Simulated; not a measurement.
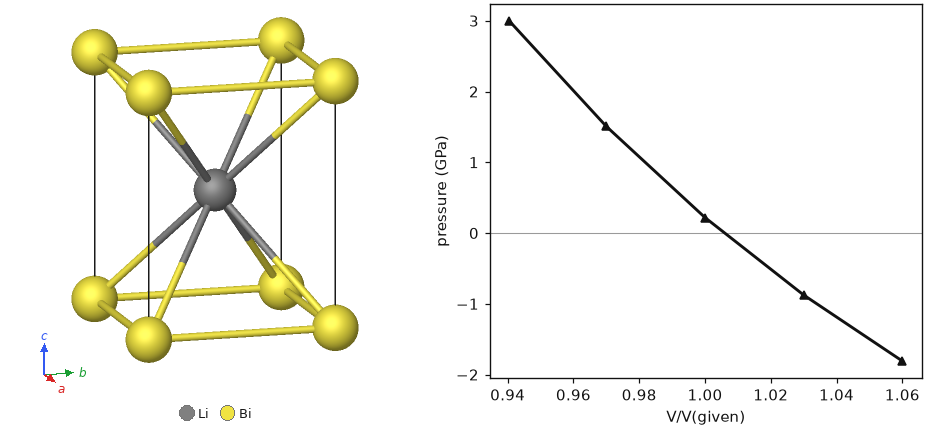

The plot gives the computed pressure against V/V(given) for LiBi, space group P4/mmm (No. 123). The conventional cell is drawn beside the plot.

Cell as given: a = 3.321 Å, b = 3.321 Å, c = 4.320 Å, α = 90.00°, β = 90.00°, γ = 90.00°; 2 atoms.

How it was computed, with an electronic-structure code: periodic Kohn-Sham DFT of a crystal at fixed atoms, scaled to the stated factor times the given cell; pressure positive in compression. Level: r2SCAN, no spin-orbit coupling.

method all-electron LAPW; relativity scalar; k mesh 10×10×8; occupations Fermi–Dirac; smearing width 0.03 eV; basis error target 0.5 (meV/atom); nucleus Gaussian.

V(given) is 23.82 Å³/atom.

What does the pressure do across the range?

Answer. It falls from 2.997 GPa at V/V(given) 0.941 to −1.809 GPa at 1.060, and changes sign near 1.006.

What does the calculation give for the volume at zero pressure from a fit of the pressures?

Answer. 23.9 Å³/atom.

Limits of the calculation: no spin-orbit coupling on heavy atoms; shape and atomic fractions are frozen while scaling, which makes layered, chain and framework solids too stiff.

The computed values:

```
V/V(given)  pressure (GPa)
     0.941           2.997
     0.970           1.507
     1.000           0.219
     1.030          -0.876
     1.060          -1.809
```

Timing: 5 timed runs behind this (inputs of 2 atoms) took 30 to 36 s of wall time each (median 30 s), on one thread (processor not recorded). The program was a development build.
